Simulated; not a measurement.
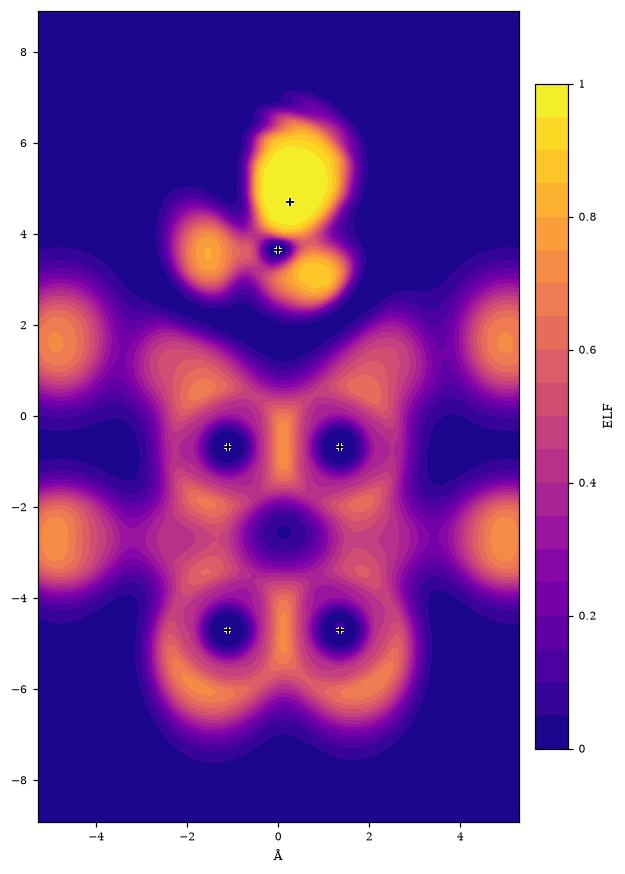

The electron localisation function on a plane through atoms (crosses mark nuclei in the plane).

Method: DFT PBE+D3(BJ), scalar-relativistic, plane waves, PAW.

Candidates:
A. Ge₁₆H₃CF (slab), a = 8.06 Å, b = 5.70 Å, c = 25.80 Å, α = 90.00°, β = 90.00°, γ = 90.00°. 
B. TaC (slab), a = 6.29 Å, b = 6.29 Å, c = 20.44 Å, α = 90.00°, β = 90.00°, γ = 90.00°. Relaxed with some atoms held in place (force components of up to 1.9 eV/Å remain on those).
C. Ge (slab), a = 8.06 Å, b = 5.70 Å, c = 22.05 Å, α = 90.00°, β = 90.00°, γ = 90.00°. 

Which candidate gave the map?

Candidate A: Ge₁₆H₃CF on the (11̄0) plane of the calculation cell, a cut from vacuum to vacuum, which holds Ge, C and H. C–H (1.10 Å): the ELF climbs to about 1 towards the hydrogen, as it does in any bond to H (an ordinary covalent bond to hydrogen). Ge–Ge (2.47 Å): the ELF peaks at about 0.70 between the atoms.

Time and hardware: 3 timed runs behind this (PBE+D3(BJ) relaxation; inputs of 16 to 24 atoms) took 48 s to 12 min of wall time each, on 4 threads of various Arm Neoverse and Intel Xeon processors. The hosts were shared, and the program was a development build.
